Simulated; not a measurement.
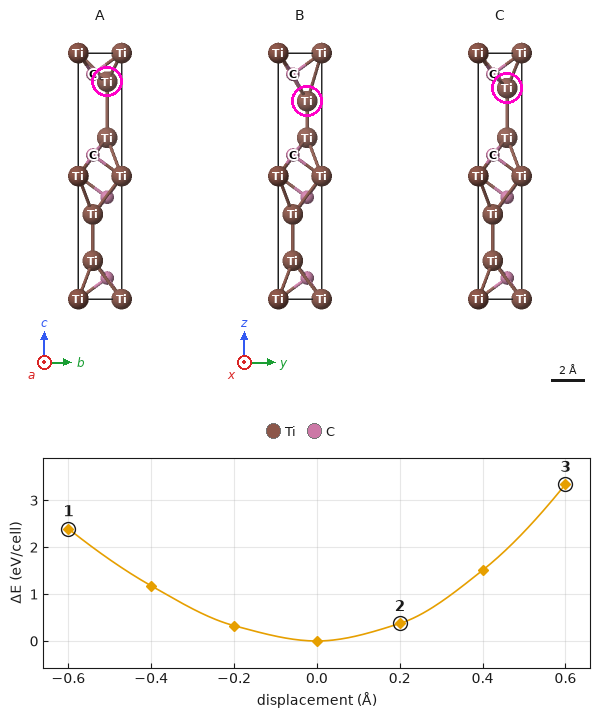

Energy scan for a crystal of Ti$_{3}$C$_{2}$ (P6_3/mmc), in which a Ti atom (one in each cell of 10 atoms) is moved along Cartesian [0 0 1], all else fixed. The frames are shuffled; the numbered points of the plot belong to them. The picture is a ball-and-stick view of the cell of the calculation, seen along the a axis. The ringed atoms are those of the scanned coordinate.

All numbers below come from DFT r2SCAN, scalar-relativistic, plane waves, PAW. Settings: plane-wave cutoff 500 eV; k-point mesh 12 × 12 × 4; occupations gaussian; smearing width 0.15 eV; no spin polarisation. Energies (free energies at the smearing named) are counted from the relaxed crystal.

**Which frame belongs to which numbered point?**

Point 1 is frame B (the displacement −0.60 Å, 2.40 eV/cell); 2 is frame C (the displacement 0.20 Å, 0.37 eV/cell); 3 is frame A (the displacement 0.60 Å, 3.34 eV/cell). Of the computed points the lowest is at the displacement 0.00 Å, 0.00 eV/cell. The end points stand at 2.40 eV/cell (−0.60 Å) and 3.34 eV/cell (0.60 Å). The curvature at zero is about 17 eV/Å². The well is lopsided: at ±0.60 Å the energy is 1.4 times higher on the positive side. At the highest point the shortest interatomic distance is 1.83 Å, against 2.06 Å in the reference. The distortion takes the space group from P6_3/mmc to P3m1.

Timing: 7 of the runs behind this (r2SCAN single point; inputs of 10 atoms) needed 20 to 23 s of wall time each (median 21 s), on 2 threads of AMD EPYC 7R43 (Zen 3) or Intel Xeon 6975P-C (Granite Rapids). Launch command: `dft run input.yaml --threads 2 --pin off --max-ram 5120MiB --backend cpu --events-out ev --progress --plain --runs-dir out`. The hosts were shared with other jobs. The program was a development build.
